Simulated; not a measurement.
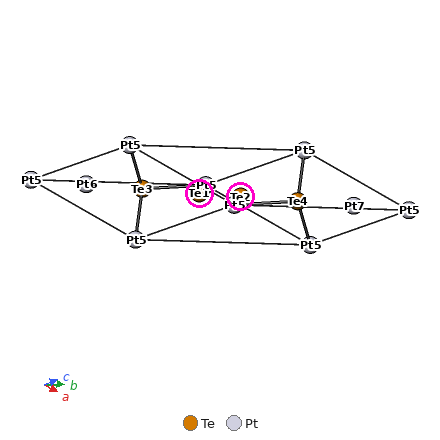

The system is Te₄Pt₃ (R-3m, No. 166; 7 atoms in the cell); the picture shows the reference structure. The energy is mapped over a free internal coordinate and the cell. Coordinates scanned: (1) shift of Te1 along [0 0 1] of the conventional cell, Cartesian (0 0 1), its symmetry partners moved as symmetry demands (measured in the relaxed cell); (2) c/a of the conventional cell at fixed volume. Nothing is relaxed (all other coordinates fixed). The scan uses a 5 × 5 grid. Points are written as (first, second). Energies are in meV/atom, from the lowest grid point. Theory: DFT PBEsol, scalar-relativistic, plane waves, PAW. Settings: cutoff 420 eV, k-mesh 12×12×12, gaussian smearing 0.15 eV, no spin polarisation.

Its coordinates:

```
CELL_PARAMETERS angstrom
1.99767 1.15336 11.72895
-1.99767 1.15336 11.72895
0.00000 -2.30671 11.72895
ATOMIC_POSITIONS crystal
Te 0.44521 0.44521 0.44521
Te 0.55479 0.55479 0.55479
Te 0.29448 0.29448 0.29448
Te 0.70552 0.70552 0.70552
Pt 0.00000 0.00000 0.00000
Pt 0.14631 0.14631 0.14631
Pt 0.85369 0.85369 0.85369
```

Range: shift of Te1 along [0 0 1] of the conventional cell, Cartesian (0 0 1), its symmetry partners moved as symmetry demands (measured in the relaxed cell) from −0.313 to 0.313 Å; c/a of the conventional cell at fixed volume from 8.102 to 9.511.

### What landscape does the calculation give?

The lowest grid point is at (0.000 Å, 8.807). It is the only kind of minimum in the scanned range. The highest grid point, (0.313 Å, 9.511), lies 190 meV/atom above the lowest. Round the minimum the two coordinates are nearly uncoupled.

| second ↓, first → | −0.313 | −0.157 | 0.000 | 0.157 | 0.313 |
| --- | --- | --- | --- | --- | --- |
| 9.511 | 128 | 48 | 18 | 59 | 190 |
| 9.159 | 114 | 35 | 5 | 43 | 164 |
| 8.807 | 108 | 30 | 0 | 35 | 148 |
| 8.455 | 112 | 35 | 5 | 38 | 145 |
| 8.102 | 127 | 52 | 23 | 54 | 155 |

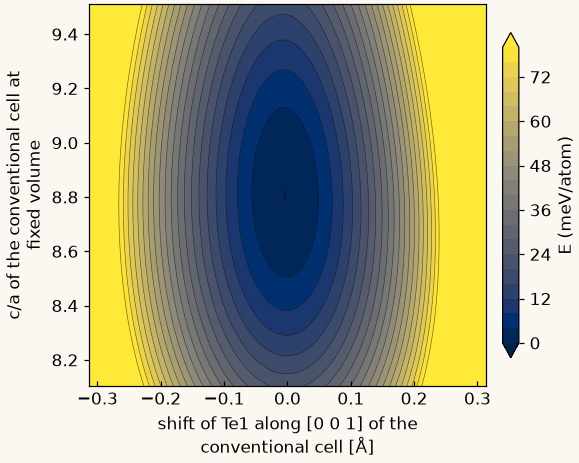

Drawn: filled contours, one colour for all values above the top of the scale. Between grid points the surface is interpolated.

The whole map (25 points run) took 24 min on 4 threads of Arm Neoverse N1 (shared host).

PAW datasets: the set soft_1.
